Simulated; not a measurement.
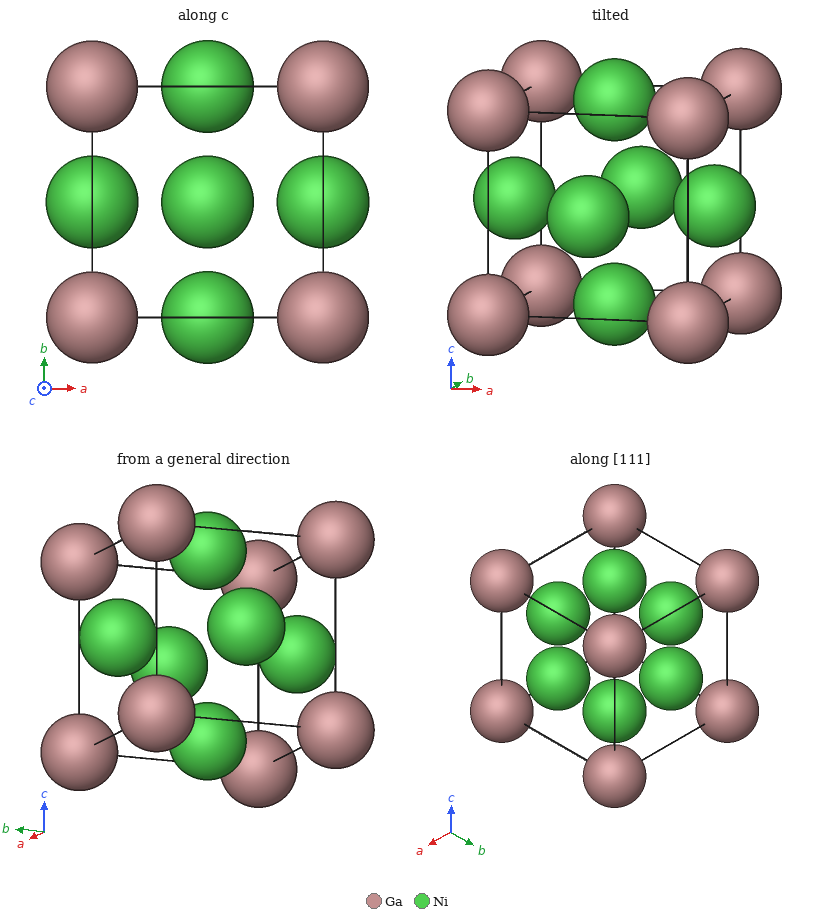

Crystal structure, spheres-only style, seen along the c axis, slightly off an axis, from a general direction and along [111]. The edges of the conventional unit cell are marked.

The box has a = 3.58 Å, b = 3.58 Å, c = 3.58 Å, α = 90.00°, β = 90.00°, γ = 90.00°.

Question: Formula?

Answer: GaNi$_{3}$. The cell holds 1 Ga, 3 Ni, counting shared atoms by their share.

Question: Which of the 230 space groups is it?

Answer: Pm-3m (No. 221), with Ga on 1a and Ni on 3c.

Question: Which known structure type is this?

Answer: Cu₃Au (L1₂) type.

It goes back to a structure listed in the Materials Project. What is shown is the relaxed result from the program, DFT PBE, scalar-relativistic, plane waves, PAW.

A run of the PBE cell relaxation behind this (4 atoms in its input) took 92 s on one thread of Intel Xeon Platinum 8259CL (Skylake/Cascade Lake). The host was shared, so the time is rough. The program was a development build.
